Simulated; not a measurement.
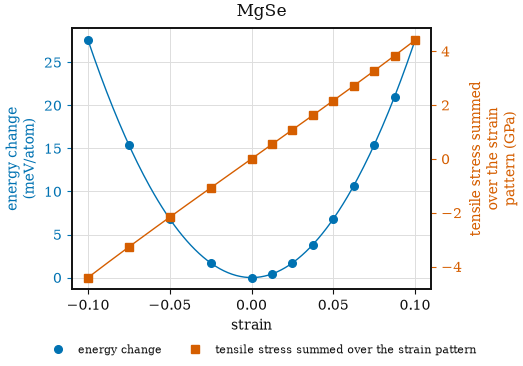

Energy change and tensile stress summed over the strain pattern against strain for MgSe, space group Fm-3m (No. 225).

The points at strain −0.075, −0.025, 0.05 and 0.1 follow from computed ones by symmetry.

The energy rises on both sides of the starting structure, which is therefore the lowest of these points. The energy change is 27.56 meV/atom at strain −0.1000 and 27.56 meV/atom at 0.1000; the lowest computed point is at strain 0.0000 (0.00 meV/atom), and no other minimum shows. The tensile stress summed over the strain pattern rises from −4.407 GPa at strain −0.1000 to 4.407 GPa at 0.1000, and changes sign near 0.000. The slope of stress against strain at the start, which at zero pressure is the clamped-ion constant C66, is 43 GPa.

Computed with an electronic-structure code: homogeneous strain of a crystal along one Voigt pattern with engineering shear, fractional coordinates fixed, by plane-wave density functional theory with PAW datasets, free energies less that of the undisturbed cell; scalar-relativistic. Level: PBEsol, no spin polarisation.

wave cutoff 420 eV; k mesh 8×8×8; occupations Gaussian; smearing width 0.05 eV; k shift (0, 0, 0) (mesh steps); start as given; strain pattern (0, 0, 0, 0, 0, 1) (xx yy zz yz xz xy with engineering shear).

Structure:
```
CELL_PARAMETERS angstrom
0.00000 2.72550 2.72550
2.72550 0.00000 2.72550
2.72550 2.72550 0.00000
ATOMIC_POSITIONS crystal
Mg 0.00000 0.00000 0.00000
Se 0.50000 0.50000 0.50000
```

Limits of the calculation: reference crystal is not relaxed.

Timing: 9 of the runs behind this (PBEsol single point; inputs of 2 atoms) took 1.2 to 2.7 s of wall time each (median 2.6 s), on one thread (processor not recorded). Launch command: `dft run input.yaml --threads 1 --pin off --max-ram 1228MiB --backend cpu --events-out ev --progress --plain --runs-dir out`. The program was a development build.
